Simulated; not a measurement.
## Geometry relaxation, with input and output: ZnSe (part 2 of 3)

The same run, continued: ZnSe (slab, 16 atoms in the cell); DFT PBE+D3(BJ), scalar-relativistic, plane waves, PAW, no spin polarisation; cutoff 420 eV, 2×3×1 k-mesh, Gaussian smearing of 0.05 eV. The structure derives from an entry of the Crystallography Open Database. The input holds or restrains some coordinates. It belongs to a series of runs on one base structure; here: clean slab, lower planes held.

Geometry of the input (Å; fractional positions):
```
7.9973  0.0000  0.0000
0.0000  5.6549  0.0000
0.0000  0.0000  21.9980
Zn 0.2500  0.5000  0.3637
Zn 0.7500  0.5000  0.3637
Se 0.5000  0.2500  0.3637
Se 0.0000  0.2500  0.3637
Zn 0.5000  0.0000  0.4546
Zn 0.0000  0.0000  0.4546
Se 0.7500  0.7500  0.4546
Se 0.2500  0.7500  0.4546
Zn 0.7500  0.5000  0.5454
Zn 0.2500  0.5000  0.5454
Se 0.0000  0.2500  0.5454
Se 0.5000  0.2500  0.5454
Zn 0.0000  0.0000  0.6363
Zn 0.5000  0.0000  0.6363
Se 0.2500  0.7500  0.6363
Se 0.7500  0.7500  0.6363
```

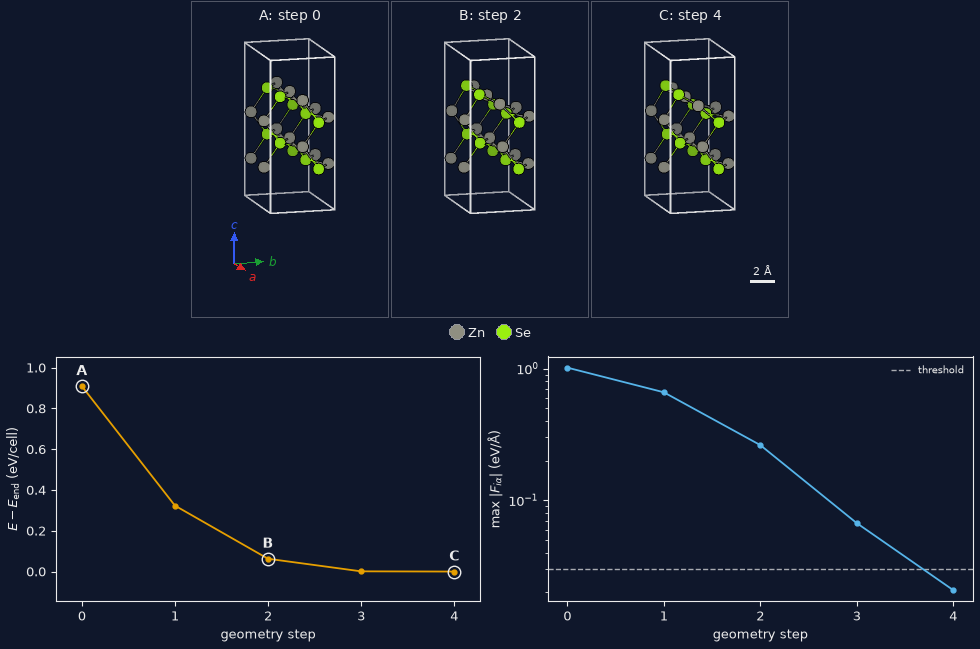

*Frames of the restrained relaxation (ball-and-stick view of the cell of the calculation, with the vacuum cut short (origin shifted), seen slightly off an axis) above the curves, on which the letters mark them (the first geometry is step 0 here and step 1 in the log).*

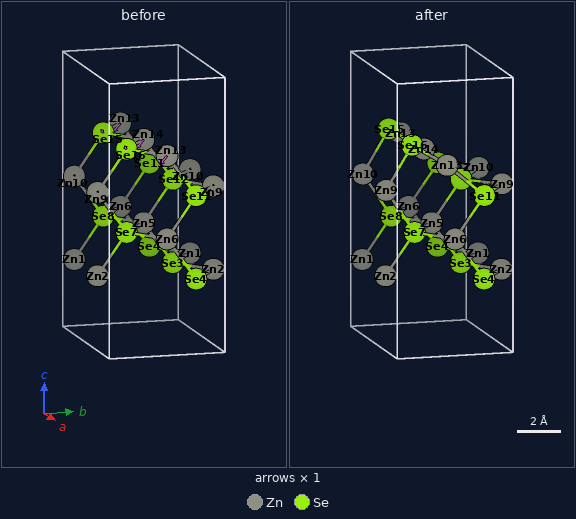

*Before (left) and after (right) the restrained relaxation, at one scale (ball-and-stick view of the cell of the calculation, with the vacuum cut short (origin shifted), seen slightly off an axis). The pink arrows give the displacements, at true length.*

The largest moves, 0.59 Å, are those of Zn13 and Zn14. By element the largest moves are Zn 0.59 Å, Se 0.23 Å. The cell stays as it was. Among the contacts that change: Se7–Zn9 2.449 → 2.516 Å, Se11–Zn13 2.449 → 2.390 Å, Zn5–Se12 2.449 → 2.466 Å, Zn10–Se15 2.449 → 2.443 Å. Among the angles that change: Zn10–Se15–Zn13 109.5° → 91.2°, Zn6–Se11–Zn13 109.5° → 94.9°, Se11–Zn13–Se15 109.5° → 122.6°. The energy falls by 0.909 eV per cell of the calculation in 4 geometry steps. Largest force component left free by the constraints: 1 eV/Å at the start, 0.021 eV/Å at the end. (Atoms are counted from 1 in the order of the input.)

```
WARN: The output density's exchange-correlation potential varies sharply where the density is thin. Do not read a vacuum level from v_tot or v_xc, or from such a field of the output density. On a cell that repeats whose density bears no net charge and no dipole along the vacuum's axis use v_es (v_loc + v_h of the components); under efield.dipole_correction with no amplitude use v_es + v_field, which holds any external_charges[].barrier, or the levels of the report's work_function block, which leave it out; under a non-zero efield.amplitude the vacuum is tilted and has no level; on a cell that repeats and bears such a dipole with no correction it is tilted too, and efield.dipole_correction with no amplitude gives each side of its ramp a level where efield: is served; in a cell that repeats whose density bears a net charge (total_charge, or a fill off its count) it is curved and has none; of a slab under crystal.periodic whose density bears no net charge use v_es, which has a level on each side, short of where the two are joined; of another it falls or rises all the way out and has none; of a slab beside external_charges read slab_vacuum_level instead, which it has where they leave it neutral. The grid or the basis barely resolves most such structure, and the values can differ between equally converged runs; as a rule a tighter scf.convergence.dr2_threshold does not remove it. Where the density itself ripples (under the LDA too) a higher basis.ecutwfc lessens it. The files hold the spikes' plane waves up to the density's cutoff. Files: v_tot_of_output_density and the like, and their columns of v_z.tsv (output.write_potential); v_xc_of_output_density and the like, and their columns of v_comp_z.tsv (output.write_potential_components). Measured: with its Gaussian average of σ = 0.25 Å subtracted twice, the exchange-correlation potential is over 0.1 eV at 324 of the grid points where the equally averaged density (valence and model cores) is under 1e-3 e/Å³, and 0.274 eV at the most among them, at an averaged density of 9.4e-4 e/Å³. The input density's (outcome.potential() and, of a run that writes arrays, v_tot and v_xc) is over 0.1 eV, so measured, at 324 points of its own thin density, 0.279 eV at the most. See output.write_potential in the manual, Limitations
SCF converged after 6 iterations
Free energy (F): -70317.147363 eV
Harris-Foulkes:  -70317.147363 eV  (|F-HF|=5.17e-9)
Internal energy: -70317.147363 eV  (E = F + TS)
E sigma→0 (E₀):  -70317.147363 eV
Fermi energy:    -0.245868 eV
Dipole field:    D = -0.016536 V/Å  (p = -0.090913 e·Å, saw-weighted, corrected)
Work function:   Φ+ = 4.8671 eV   Φ− = 4.5033 eV
Levels:          The Fermi level and band energies are counted from a zero that moves with the ramp; work functions are not
--- Per-component energies (eV) ---
  E_band       = -4750.318078
  E_kinetic    = 1993.722576
  E_local      = -189789.190796  (includes V_loc(G=0)·N_el)
  E_nonlocal   = 147.910653
  E_hartree    = 92759.416468
  E_xc         = -1926.917445
  E_vxc        = -1194.915154  (∫ρ·V_xc dr)
  E_paw        = -29915.441485  (= ΣΔE_a)
  E_vpaw       = -1426.642902  (= ΣTr[D̂ρ^β])
  E_aug_tail   = -0.007508  (compensation charges beyond the density's cutoff)
  E_efield     = 0.000752  (sawtooth field / dipole correction)
  E_vefield    = -0.028557  (∫n·V_field dr)
  E_ewald      = 56417.108057
  E_disp       = -3.748634  (pairwise vdW)
  E_smearing   = -0.000000  (= −TS)
  E_closure    = -0.000000  (closes the sum)
  Σ components = -70317.147363   (vs F -70317.147363, Δ=0.00e0)
--- Forces (eV/Å), atoms counted from 1 ---
  atom   1  Zn     0.00000000    -0.95544989     1.00760423
  atom   2  Zn     0.00000000    -0.95544989     1.00760423
  atom   3  Se     0.00000000     0.43564610    -0.93203690
  atom   4  Se     0.00000000     0.43564610    -0.93203690
  atom   5  Zn     0.00000000     0.28079488    -0.01233573
  atom   6  Zn     0.00000000     0.28079488    -0.01233573
  atom   7  Se     0.00000000     0.23744358    -0.05945186
  atom   8  Se     0.00000000     0.23744358    -0.05945186
  atom   9  Zn     0.00000000    -0.01239771    -0.00405942
  atom  10  Zn     0.00000000    -0.01239771    -0.00405942
  atom  11  Se    -0.00000000     0.02084584    -0.00449909
  atom  12  Se    -0.00000000     0.02084584    -0.00449909
  atom  13  Zn     0.00000000    -0.00699497     0.00348134
  atom  14  Zn     0.00000000    -0.00699497     0.00348134
  atom  15  Se    -0.00000000     0.00010817     0.00127526
  atom  16  Se    -0.00000000     0.00010817     0.00127526
  max |Σ_I F_I| component: 4.44e-5 eV/Å
--- Band table (eV) ---
  k-point 0: bands = ["-47.8612", "-47.8610", "-47.8542", "-47.8542", "-47.8523", "-47.8523", "-47.8472", "-47.8471", "-47.8393", "-47.8392", "-47.8379", "-47.8379", "-47.8364", "-47.8364", "-47.8331", "-47.8329", "-47.8131", "-47.8128", "-47.8094", "-47.8094", "-47.4943", "-47.4940", "-47.4877", "-47.4877", "-47.4593", "-47.4591", "-47.4414", "-47.4414", "-47.4350", "-47.4349", "-47.3106", "-47.3104", "-47.3090", "-47.3089", "-47.2244", "-47.2244", "-47.2037", "-47.2036", "-47.1820", "-47.1819", "-13.9940", "-13.4528", "-13.3772", "-13.3103", "-13.0208", "-12.8393", "-12.7541", "-12.5558", "-7.5527", "-7.5276", "-7.5229", "-7.4514", "-7.4248", "-7.4232", "-7.4147", "-7.3915", "-7.3749", "-7.3742", "-7.3671", "-7.3367", "-7.3364", "-7.3317", "-7.3254", "-7.2850", "-7.2737", "-7.2611", "-7.2324", "-7.2311", "-7.2181", "-7.2112", "-7.2041", "-7.1888", "-7.1828", "-7.1760", "-7.1756", "-7.1642", "-7.1469", "-7.1127", "-7.0937", "-7.0914", "-7.0821", "-7.0672", "-7.0610", "-7.0149", "-7.0121", "-6.9889", "-6.9710", "-6.9091", "-5.4669", "-5.3638", "-5.2888", "-5.1282", "-4.9426", "-4.8180", "-4.2492", "-3.6088", "-3.5010", "-3.2260", "-3.0098", "-2.8374", "-2.8177", "-2.8089", "-2.7294", "-2.5159", "-2.4879", "-2.0883", "-2.0436", "-1.6179", "-1.4156", "-1.2639", "-1.2204", "-0.9459", "0.4542", "1.4528", "1.7384", "1.7645", "2.3502", "2.8004", "2.8881", "3.0101", "3.1358", "3.1573", "3.5194", "3.5995", "3.6535", "4.0380", "4.2157", "4.3469", "5.0244", "5.0524", "5.1380", "5.1972", "5.2782", "5.5604", "5.6202"]
  k-point 1: bands = ["-47.8612", "-47.8610", "-47.8542", "-47.8542", "-47.8523", "-47.8523", "-47.8472", "-47.8471", "-47.8393", "-47.8392", "-47.8379", "-47.8379", "-47.8364", "-47.8364", "-47.8331", "-47.8329", "-47.8131", "-47.8128", "-47.8094", "-47.8094", "-47.4943", "-47.4940", "-47.4877", "-47.4877", "-47.4593", "-47.4591", "-47.4414", "-47.4414", "-47.4350", "-47.4349", "-47.3106", "-47.3104", "-47.3090", "-47.3089", "-47.2244", "-47.2244", "-47.2037", "-47.2036", "-47.1820", "-47.1819", "-13.8058", "-13.4818", "-13.3641", "-13.3007", "-13.1327", "-12.8341", "-12.8294", "-12.5485", "-7.5424", "-7.4877", "-7.4738", "-7.4357", "-7.4152", "-7.4112", "-7.3985", "-7.3883", "-7.3831", "-7.3824", "-7.3812", "-7.3483", "-7.3430", "-7.3261", "-7.3198", "-7.3005", "-7.2999", "-7.2969", "-7.2350", "-7.2270", "-7.2200", "-7.2053", "-7.2032", "-7.1794", "-7.1623", "-7.1623", "-7.1423", "-7.1333", "-7.1293", "-7.0981", "-7.0951", "-7.0909", "-7.0731", "-7.0568", "-7.0423", "-7.0200", "-6.9945", "-6.9931", "-6.9026", "-6.8973", "-5.8597", "-5.6368", "-5.5422", "-5.2762", "-5.2370", "-5.1967", "-4.2758", "-3.4638", "-3.3484", "-3.3284", "-3.0824", "-2.8349", "-2.5275", "-2.4431", "-2.3748", "-2.2375", "-2.1991", "-1.9104", "-1.9093", "-1.6476", "-1.5452", "-1.4240", "-1.3677", "-1.2392", "1.1101", "1.2026", "1.9484", "2.1812", "2.2149", "2.6556", "3.0338", "3.0651", "3.1287", "3.4124", "3.6413", "4.0226", "4.0739", "4.5182", "4.8199", "4.8911", "4.8975", "5.3306", "5.5671", "5.6638", "5.7266", "5.8868", "5.9413"]
  k-point 2: bands = ["-47.8611", "-47.8611", "-47.8542", "-47.8542", "-47.8523", "-47.8523", "-47.8471", "-47.8471", "-47.8392", "-47.8392", "-47.8379", "-47.8379", "-47.8364", "-47.8364", "-47.8330", "-47.8330", "-47.8130", "-47.8130", "-47.8094", "-47.8094", "-47.4941", "-47.4941", "-47.4877", "-47.4877", "-47.4592", "-47.4592", "-47.4414", "-47.4414", "-47.4349", "-47.4349", "-47.3105", "-47.3105", "-47.3090", "-47.3090", "-47.2244", "-47.2244", "-47.2036", "-47.2036", "-47.1819", "-47.1819", "-13.7606", "-13.7606", "-13.3198", "-13.3198", "-12.9367", "-12.9367", "-12.6553", "-12.6553", "-7.5502", "-7.5502", "-7.4610", "-7.4610", "-7.4243", "-7.4243", "-7.4063", "-7.4063", "-7.3986", "-7.3986", "-7.3491", "-7.3491", "-7.3205", "-7.3205", "-7.3081", "-7.3081", "-7.2897", "-7.2897", "-7.2659", "-7.2659", "-7.2329", "-7.2329", "-7.2029", "-7.2029", "-7.1787", "-7.1787", "-7.1590", "-7.1590", "-7.1498", "-7.1498", "-7.1087", "-7.1087", "-7.0736", "-7.0736", "-7.0611", "-7.0611", "-6.9628", "-6.9628", "-6.8412", "-6.8412", "-5.4848", "-5.4848", "-4.9634", "-4.9634", "-4.3474", "-4.3474", "-3.8305", "-3.8305", "-3.4661", "-3.4661", "-3.2188", "-3.2188", "-3.1001", "-3.1001", "-2.7982", "-2.7982", "-2.2861", "-2.2861", "-2.1659", "-2.1659", "-1.7739", "-1.7739", "-1.3353", "-1.3353", "1.2604", "1.2604", "2.4837", "2.4837", "2.6478", "2.6478", "3.4552", "3.4552", "3.5928", "3.5928", "3.7259", "3.7259", "4.2558", "4.2558", "4.4897", "4.4897", "4.7198", "4.7198", "5.0665", "5.0665", "5.5437", "5.5437", "5.7501"]
  k-point 3: bands = ["-47.8611", "-47.8611", "-47.8542", "-47.8542", "-47.8523", "-47.8523", "-47.8471", "-47.8471", "-47.8392", "-47.8392", "-47.8379", "-47.8379", "-47.8364", "-47.8364", "-47.8330", "-47.8330", "-47.8130", "-47.8130", "-47.8094", "-47.8094", "-47.4941", "-47.4941", "-47.4877", "-47.4877", "-47.4592", "-47.4592", "-47.4414", "-47.4414", "-47.4349", "-47.4349", "-47.3105", "-47.3105", "-47.3090", "-47.3090", "-47.2244", "-47.2244", "-47.2036", "-47.2036", "-47.1819", "-47.1819", "-13.6182", "-13.6182", "-13.3702", "-13.3702", "-12.9901", "-12.9901", "-12.6937", "-12.6937", "-7.5087", "-7.5087", "-7.4386", "-7.4386", "-7.4146", "-7.4146", "-7.3923", "-7.3923", "-7.3753", "-7.3753", "-7.3489", "-7.3489", "-7.3328", "-7.3328", "-7.3225", "-7.3225", "-7.2978", "-7.2978", "-7.2629", "-7.2629", "-7.2256", "-7.2256", "-7.1990", "-7.1990", "-7.1852", "-7.1852", "-7.1634", "-7.1634", "-7.1438", "-7.1438", "-7.0968", "-7.0968", "-7.0711", "-7.0711", "-7.0498", "-7.0498", "-6.9769", "-6.9769", "-6.9501", "-6.9501", "-5.4561", "-5.4561", "-5.1669", "-5.1669", "-4.6165", "-4.6165", "-4.2676", "-4.2676", "-3.4629", "-3.4629", "-3.2505", "-3.2505", "-2.7845", "-2.7845", "-2.4612", "-2.4612", "-2.2834", "-2.2834", "-1.9969", "-1.9969", "-1.6473", "-1.6473", "-1.2781", "-1.2781", "1.2937", "1.2937", "2.6518", "2.6518", "2.8480", "2.8480", "3.3298", "3.3298", "3.8119", "3.8119", "4.4762", "4.4762", "4.7640", "4.7640", "5.0047", "5.0047", "5.1169", "5.1169", "5.3847", "5.3847", "5.6118", "5.6118", "5.7047"]
--- Relaxed structure (5 steps of the walk, 5 accepted, 0 SCFs on fresh bases) ---
  F+E_penalty+E_count = -70317.14736315 eV   max|allowed force component| = 2.085e-2 eV/Å
  atoms:
    - { symbol: Zn, position: [0.25, 0.49999999999999994, 0.3636700424] }
    - { symbol: Zn, position: [0.75, 0.49999999999999994, 0.3636700424] }
    - { symbol: Se, position: [0.5, 0.24999999999999997, 0.3636700424] }
    - { symbol: Se, position: [0.0, 0.24999999999999997, 0.3636700424] }
    - { symbol: Zn, position: [0.5, 0.0, 0.45455668080000006] }
    - { symbol: Zn, position: [0.0, 0.0, 0.45455668080000006] }
    - { symbol: Se, position: [0.75, 0.7499999999999998, 0.45455668080000006] }
    - { symbol: Se, position: [0.25, 0.7499999999999998, 0.45455668080000006] }
    - { symbol: Zn, position: [0.75, 0.504988870702381, 0.5500002220513999] }
    - { symbol: Zn, position: [0.25, 0.504988870702381, 0.5500002220513999] }
    - { symbol: Se, position: [-7.525719299485917e-37, 0.25365861090020425, 0.5457332865213581] }
    - { symbol: Se, position: [0.5, 0.25365861090020425, 0.5457332865213581] }
    - { symbol: Zn, position: [-4.5154315796915496e-36, -0.06795068243994423, 0.6162300032460881] }
    - { symbol: Zn, position: [0.5, -0.06795068243994423, 0.6162300032460881] }
    - { symbol: Se, position: [0.25, 0.7281468945756984, 0.6451148783133587] }
    - { symbol: Se, position: [0.75, 0.7281468945756984, 0.6451148783133587] }
```

Time and hardware: a run of the PBE+D3(BJ) relaxation behind this (16 atoms in its input) took 47 s of wall time on 4 threads of Intel Xeon 6975P-C (Granite Rapids), with a peak memory of 2.2 GiB. Command: `dft run input.yaml --threads 4 --pin off --max-ram 10240MiB --backend cpu --events-out ev --progress --plain --runs-dir out`. The host was shared, so the time is rough. The program was a development build.
